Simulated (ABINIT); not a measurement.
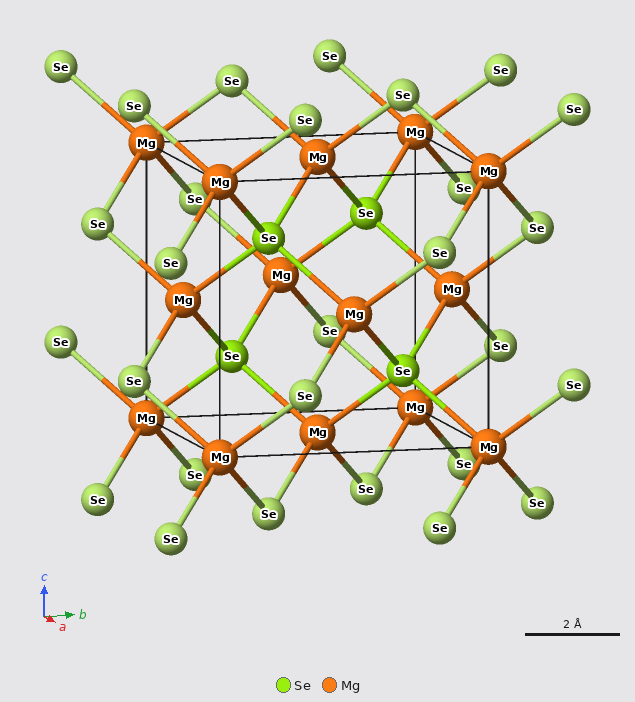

Figure 1. The structure as given in the input (ball-and-stick view of the cell 4 times as large as that of the calculation, set on its symmetry axes, seen slightly off an axis; neighbours outside the cell are drawn fainter). An atom can appear more than once, as a periodic image.

MgSe: dielectric calculation (part 1 of 2)

System: MgSe (F-43m, 2 atoms in the cell).
Method: Kohn-Sham DFT of a periodic cell, PBE, PseudoDojo NC SR PBE v0.4.1 standard, no spin polarisation (ABINIT 10.8.3).

The structure derives from a Materials Project entry.

The program's output:
```
.Version 10.8.3 of ABINIT
 DATASET    1 : space group F-4 3 m (#216); Bravais cF (face-center cubic)
================================================================================
 Values of the parameters that define the memory need for DATASET  1.
     intxc =       0    ionmov =       0      iscf =       7    lmnmax =       6
     lnmax =       6     mgfft =      48  mpssoang =       3    mqgrid =    3001
     natom =       2  nloc_mem =       1    nspden =       1   nspinor =       1
    nsppol =       1      nsym =      24    n1xccc =    2501    ntypat =       2
    occopt =       1   xclevel =       2
       mpw =        4282          nfft =      110592          nkpt =          10
================================================================================
================================================================================

 DATASET    2 : space group F-4 3 m (#216); Bravais cF (face-center cubic)
================================================================================
 Values of the parameters that define the memory need for DATASET  2 (RF).
     intxc =       0      iscf =      -3    lmnmax =       6     lnmax =       6
     mgfft =      48  mpssoang =       3    mqgrid =    3001     natom =       2
  nloc_mem =       1    nspden =       1   nspinor =       1    nsppol =       1
      nsym =      24    n1xccc =    2501    ntypat =       2    occopt =       1
   xclevel =       2
      nfft =      110592          nkpt =         128
================================================================================
================================================================================

 DATASET    3 : space group F-4 3 m (#216); Bravais cF (face-center cubic)
================================================================================
 Values of the parameters that define the memory need for DATASET  3 (RF).
     intxc =       0      iscf =       7    lmnmax =       6     lnmax =       6
     mgfft =      48  mpssoang =       3    mqgrid =    3001     natom =       2
  nloc_mem =       1    nspden =       1   nspinor =       1    nsppol =       1
      nsym =      24    n1xccc =    2501    ntypat =       2    occopt =       1
   xclevel =       2
      nfft =      110592          nkpt =         128
================================================================================
================================================================================

--------------------------------------------------------------------------------
------------- Echo of variables that govern the present computation ------------
--------------------------------------------------------------------------------
 -outvars: echo values of preprocessed input variables --------
            acell      1.0000000000E+00  1.0000000000E+00  1.0000000000E+00 Bohr
              amu      7.89600000E+01  2.43050000E+01
           diemac      6.00000000E+00
             ecut      4.00000000E+01 Hartree
           getddk1          0
           getddk2          0
           getddk3          2
           getwfk1          0
           getwfk2          1
           getwfk3          1
             iscf1          7
             iscf2         -3
             iscf3          7
              ixc          11
           jdtset        1    2    3
                       outvar_i_n : Printing only first  50 k-points.
           kptopt1          1
           kptopt2          2
           kptopt3          2
         kptrlatt        4   -4    4     -4    4    4     -4   -4    4
          kptrlen      4.48836818E+01
            natom           2
            nband1         13
            nband2         13
            nband3         13
           ndtset           3
            ngfft          48      48      48
             nkpt1         10
             nkpt2        128
             nkpt3        128
             nqpt1          0
             nqpt2          1
             nqpt3          1
            nstep          80
             nsym          24
           ntypat           2
        optdriver1          0
        optdriver2          1
        optdriver3          1
           prtden           0
        prtebands           0
           prteig           0
            prtwf1          1
            prtwf2          1
            prtwf3          0
           rfelfd1          0
           rfelfd2          2
           rfelfd3          3
            rprim      0.0000000000E+00  5.6104602259E+00  5.6104602259E+00
                       5.6104602259E+00  0.0000000000E+00  5.6104602259E+00
                       5.6104602259E+00  5.6104602259E+00  0.0000000000E+00
           shiftk      5.00000000E-01  5.00000000E-01  5.00000000E-01
          spgroup         216
           tolvrs1     1.00000000E-15
           tolvrs2     0.00000000E+00
           tolvrs3     1.00000000E-09
           tolwfr1     0.00000000E+00
           tolwfr2     1.00000000E-18
           tolwfr3     0.00000000E+00
            typat      1  2
                       outvars : Printing only first  50 k-points.
           xangst      4.4533915383E+00  4.4533915383E+00  4.4533915383E+00
                       0.0000000000E+00  0.0000000000E+00  0.0000000000E+00
            xcart      8.4156903389E+00  8.4156903389E+00  8.4156903389E+00
                       0.0000000000E+00  0.0000000000E+00  0.0000000000E+00
             xred      7.5000000000E-01  7.5000000000E-01  7.5000000000E-01
                       0.0000000000E+00  0.0000000000E+00  0.0000000000E+00
            znucl       34.00000   12.00000

================================================================================

 chkinp: Checking input parameters for consistency, jdtset=   1.

 chkinp: Checking input parameters for consistency, jdtset=   2.

 chkinp: Checking input parameters for consistency, jdtset=   3.

================================================================================
== DATASET  1 ==================================================================

--- !DatasetInfo
iteration_state: {dtset: 1, }
dimensions: {natom: 2, nkpt: 10, mband: 13, nsppol: 1, nspinor: 1, nspden: 1, mpw: 4282, }
cutoff_energies: {ecut:  40.0, pawecutdg:  -1.0, }
electrons: {nelect:   2.60000000E+01, charge:   0.00000000E+00, occopt:   1.00000000E+00, tsmear:   1.00000000E-02, }
meta: {optdriver: 0, ionmov: 0, optcell: 0, iscf: 7, paral_kgb: 0, }
...

 Exchange-correlation functional for the present dataset will be:
  GGA: Perdew-Burke-Ernzerhof functional - ixc=11
  J.P.Perdew, K.Burke, M.Ernzerhof, PRL 77, 3865 (1996)

 Real(R)+Recip(G) space primitive vectors, cartesian coordinates (Bohr,Bohr^-1):
 R(1)=  0.0000000  5.6104602  5.6104602  G(1)= -0.0891192  0.0891192  0.0891192
 R(2)=  5.6104602  0.0000000  5.6104602  G(2)=  0.0891192 -0.0891192  0.0891192
 R(3)=  5.6104602  5.6104602  0.0000000  G(3)=  0.0891192  0.0891192 -0.0891192
 Unit cell volume ucvol=  3.5320387E+02 bohr^3
 Angles (23,13,12)=  6.00000000E+01  6.00000000E+01  6.00000000E+01 degrees

 getcut: wavevector=  0.0000  0.0000  0.0000  ngfft=  48  48  48
         ecut(hartree)=     40.000   => boxcut(ratio)=   2.12487

--- Pseudopotential description ------------------------------------------------
- pspini: atom type   1  psp file is ./Se.upf
  34.00000  16.00000  171031                  znucl, zion, pspdat
12 -101130 2 -1 1214                          pspcod,pspxc,lmax,lloc,mmax
     nproj     2     2     2

- pspini: atom type   2  psp file is ./Mg.upf
  12.00000  10.00000  171031                  znucl, zion, pspdat
12 -101130 1 -1 1510                          pspcod,pspxc,lmax,lloc,mmax
     nproj     2     2     0

   1.00781855E+03                                ecore*ucvol(ha*bohr**3)
--------------------------------------------------------------------------------

================================================================================

--- !BeginCycle
iteration_state: {dtset: 1, }
solver: {iscf: 7, nstep: 80, nline: 4, wfoptalg: 0, }
tolerances: {tolvrs: 1.00E-15, }
...

     iter   Etot(hartree)      deltaE(h)  residm     vres2
 ETOT  1  -177.39410618811    -1.774E+02 2.264E+00 6.645E+02
 ETOT  2  -180.48455651324    -3.090E+00 9.916E-03 2.249E+03
 ETOT  3  -180.66512097496    -1.806E-01 2.148E-04 5.529E+02
 ETOT  4  -180.71085985540    -4.574E-02 7.916E-05 1.238E+02
 ETOT  5  -180.72368395170    -1.282E-02 4.774E-05 3.515E+00
 ETOT  6  -180.72406011054    -3.762E-04 1.996E-06 1.268E-02
 ETOT  7  -180.72405970993     4.006E-07 3.417E-08 1.644E-02
 ETOT  8  -180.72406145640    -1.746E-06 8.494E-09 1.938E-05
 ETOT  9  -180.72406145804    -1.635E-09 1.743E-11 4.088E-07
 ETOT 10  -180.72406145805    -1.569E-11 2.860E-13 1.027E-08
 ETOT 11  -180.72406145805     3.240E-12 3.882E-15 1.618E-10
 ETOT 12  -180.72406145805    -4.832E-12 5.763E-17 1.655E-11
 ETOT 13  -180.72406145806    -1.080E-12 2.069E-18 1.834E-12
 ETOT 14  -180.72406145806    -2.728E-12 7.152E-19 1.924E-14
 ETOT 15  -180.72406145805     4.093E-12 1.409E-20 1.390E-16

 At SCF step   15       vres2   =  1.39E-16 < tolvrs=  1.00E-15 =>converged.

 Cartesian components of stress tensor (hartree/bohr^3)
  sigma(1 1)= -4.17731875E-05  sigma(3 2)=  0.00000000E+00
  sigma(2 2)= -4.17731875E-05  sigma(3 1)=  0.00000000E+00
  sigma(3 3)= -4.17731875E-05  sigma(2 1)=  0.00000000E+00

--- !ResultsGS
iteration_state: {dtset: 1, }
comment   : Summary of ground state results
lattice_vectors:
- [  0.0000000,   5.6104602,   5.6104602, ]
- [  5.6104602,   0.0000000,   5.6104602, ]
- [  5.6104602,   5.6104602,   0.0000000, ]
lattice_lengths: [   7.93439,    7.93439,    7.93439, ]
lattice_angles: [ 60.000,  60.000,  60.000, ] # degrees, (23, 13, 12)
lattice_volume:   3.5320387E+02
convergence: {deltae:  4.093E-12, res2:  1.390E-16, residm:  1.409E-20, diffor: null, }
etotal    :  -1.80724061E+02
entropy   :   0.00000000E+00
fermie    :   5.14370790E-02
cartesian_stress_tensor: # hartree/bohr^3
- [ -4.17731875E-05,   0.00000000E+00,   0.00000000E+00, ]
- [  0.00000000E+00,  -4.17731875E-05,   0.00000000E+00, ]
- [  0.00000000E+00,   0.00000000E+00,  -4.17731875E-05, ]
pressure_GPa:   1.2290E+00
xred      :
- [  7.5000E-01,   7.5000E-01,   7.5000E-01, Se]
- [  0.0000E+00,   0.0000E+00,   0.0000E+00, Mg]
cartesian_forces: # hartree/bohr
- [ -1.91973215E-28,  -1.91973215E-28,   5.75919646E-28, ]
- [  1.91973215E-28,   1.91973215E-28,  -5.75919646E-28, ]
force_length_stats: {min:   6.36703125E-28, max:   6.36703125E-28, mean:   6.36703125E-28, }
...

 Integrated electronic density in atomic spheres:
 ------------------------------------------------
 Atom  Sphere_radius  Integrated_density
    1        2.00000         13.30441883
    2        2.00000          8.29648444
================================================================================

 ----iterations are completed or convergence reached----

 Mean square residual over all n,k,spin=   32.369E-22; max=  14.093E-21
 reduced coordinates (array xred) for    2 atoms
       0.750000000000      0.750000000000      0.750000000000
       0.000000000000      0.000000000000      0.000000000000
 rms dE/dt=  3.0464E-27; max dE/dt=  4.3082E-27; dE/dt below (all hartree)
    1      -0.000000000000     -0.000000000000      0.000000000000
    2       0.000000000000      0.000000000000      0.000000000000

 cartesian coordinates (angstrom) at end:
    1      4.45339153831473     4.45339153831473     4.45339153831473
    2      0.00000000000000     0.00000000000000     0.00000000000000

 cartesian forces (hartree/bohr) at end:
    1     -0.00000000000000    -0.00000000000000     0.00000000000000
    2      0.00000000000000     0.00000000000000    -0.00000000000000
 frms,max,avg= 3.6760072E-28 5.7591965E-28   0.000E+00  0.000E+00  0.000E+00 h/b

 cartesian forces (eV/Angstrom) at end:
    1     -0.00000000000000    -0.00000000000000     0.00000000000000
    2      0.00000000000000     0.00000000000000    -0.00000000000000
 frms,max,avg= 1.8902789E-26 2.9614979E-26   0.000E+00  0.000E+00  0.000E+00 e/A
 length scales=  1.000000000000  1.000000000000  1.000000000000 bohr
              =  0.529177210544  0.529177210544  0.529177210544 angstroms
 Fermi (or HOMO) energy (hartree) =   0.05144   Average Vxc (hartree)=  -0.31758
 Eigenvalues (hartree) for nkpt=  10  k points:
 kpt#   1, nband= 13, wtk=  0.09375, kpt= -0.1250 -0.2500  0.0000 (reduced coord)
  -2.68079   -1.62199   -1.62199   -1.62199   -1.62178   -1.62177   -1.45960   -1.45958
  -1.45958   -0.36438   -0.00821    0.03963    0.04087
 prteigrs : prtvol=0 or 1, do not print more k-points.

--- !EnergyTerms
iteration_state     : {dtset: 1, }
comment             : Components of total free energy in Hartree
kinetic             :  1.12333146424309E+02
hartree             :  6.35436438143701E+01
xc                  : -3.21828671240489E+01
Ewald energy        : -8.41655734441326E+01
psp_core            :  2.85336209790464E+00
local_psp           : -1.72018681163727E+02
non_local_psp       : -7.10870920627290E+01
total_energy        : -1.80724061458054E+02
total_energy_eV     : -4.91775224027751E+03
band_energy         : -3.10398725836438E+01
...

 Cartesian components of stress tensor (hartree/bohr^3)
  sigma(1 1)= -4.17731875E-05  sigma(3 2)=  0.00000000E+00
  sigma(2 2)= -4.17731875E-05  sigma(3 1)=  0.00000000E+00
  sigma(3 3)= -4.17731875E-05  sigma(2 1)=  0.00000000E+00

-Cartesian components of stress tensor (GPa)         [Pressure=  1.2290E+00 GPa]
- sigma(1 1)= -1.22900961E+00  sigma(3 2)=  0.00000000E+00
- sigma(2 2)= -1.22900961E+00  sigma(3 1)=  0.00000000E+00
- sigma(3 3)= -1.22900961E+00  sigma(2 1)=  0.00000000E+00

================================================================================
== DATASET  2 ==================================================================

--- !DatasetInfo
iteration_state: {dtset: 2, }
dimensions: {natom: 2, nkpt: 128, mband: 13, nsppol: 1, nspinor: 1, nspden: 1, mpw: 4282, }
cutoff_energies: {ecut:  40.0, pawecutdg:  -1.0, }
electrons: {nelect:   2.60000000E+01, charge:   0.00000000E+00, occopt:   1.00000000E+00, tsmear:   1.00000000E-02, }
meta: {optdriver: 1, rfelfd: 2, }
...

 mkfilename : getwfk/=0, take file _WFK from output of DATASET   1.

 Exchange-correlation functional for the present dataset will be:
  GGA: Perdew-Burke-Ernzerhof functional - ixc=11
  J.P.Perdew, K.Burke, M.Ernzerhof, PRL 77, 3865 (1996)

 Real(R)+Recip(G) space primitive vectors, cartesian coordinates (Bohr,Bohr^-1):
 R(1)=  0.0000000  5.6104602  5.6104602  G(1)= -0.0891192  0.0891192  0.0891192
 R(2)=  5.6104602  0.0000000  5.6104602  G(2)=  0.0891192 -0.0891192  0.0891192
 R(3)=  5.6104602  5.6104602  0.0000000  G(3)=  0.0891192  0.0891192 -0.0891192
 Unit cell volume ucvol=  3.5320387E+02 bohr^3
 Angles (23,13,12)=  6.00000000E+01  6.00000000E+01  6.00000000E+01 degrees
 setup1 : take into account q-point for computing boxcut.

 getcut: wavevector=  0.0000  0.0000  0.0000  ngfft=  48  48  48
         ecut(hartree)=     40.000   => boxcut(ratio)=   2.12487
--------------------------------------------------------------------------------

 ==>  initialize data related to q vector <==

 The list of irreducible perturbations for this q vector is:
    1)    idir= 1    ipert=   3
    2)    idir= 2    ipert=   3
    3)    idir= 3    ipert=   3

================================================================================

--------------------------------------------------------------------------------
 Perturbation wavevector (in red.coord.)   0.000000  0.000000  0.000000
 Perturbation : derivative vs k along direction   1
 The set of symmetries contains only one element for this perturbation.
 symkpt : not enough symmetry to change the number of k points.
```

The ABINIT run behind this (2 atoms in its input) took 3 min (wall time) on 4 MPI ranks of Arm Neoverse V2. The host was shared with other jobs.
